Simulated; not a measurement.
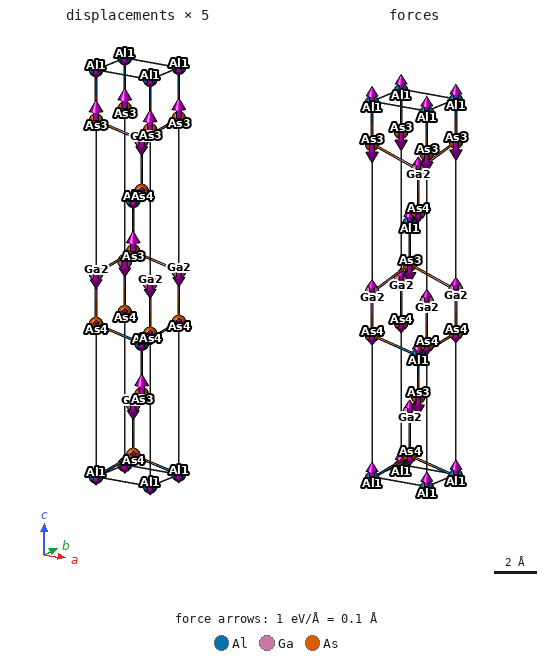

Left: a symmetric starting cell of AlGaAs2, with purple arrows for the displacements applied to it (without the part that the change of the cell carries along). Right: the displaced structure with the computed forces. Besides, the cell is strained by −7.7 % along c and +1.3 % across it (volume −5.4 %). Style: ball-and-stick. Shown: the conventional cell (3 times the calculation's cell), slightly off an axis. Lengths and directions refer to the drawn axes.

These are results of DFT PBE, scalar-relativistic, plane waves, PAW, not measurements. Settings: plane-wave cutoff 420 eV; k-point mesh 12 × 12 × 12; occupations gaussian; smearing width 0.05 eV; no spin polarisation.

> Where do the forces point?

Atoms are displaced by up to 0.21 Å (root mean square over those that move 0.14 Å) relative to the cell: Al1 0.09 Å along −c, As3 0.21 Å along +c, Ga2 0.16 Å along −c. No relaxation follows. The starting cell wasn't computed here and needn't be at equilibrium, so the pressure needn't be due to the change alone. Near-neighbour distances before and after: Al–As 2.454 → 1.972 to 2.503 Å, As–Ga 2.458 → 2.070 to 2.600 Å. The space group stays R3m (No. 160). The pressure is 16.8 GPa (not all of it need come from the change, since the unchanged cell can be under pressure at this level too). The principal stresses (compression positive) are 53.5 GPa along c and −1.6 GPa across it. The largest force is 9.6 eV/Å, on As3, along −c. The forces mostly point back along the displacements (cosine −0.94).

Run time: the PBE single point behind this (4 atoms in its input) took 47 s (wall time) on one thread (processor not recorded). The command was `dft run input.yaml --threads 1 --pin off --max-ram 1331MiB --backend cpu --events-out ev --progress --plain --runs-dir out`. The program was a development build.
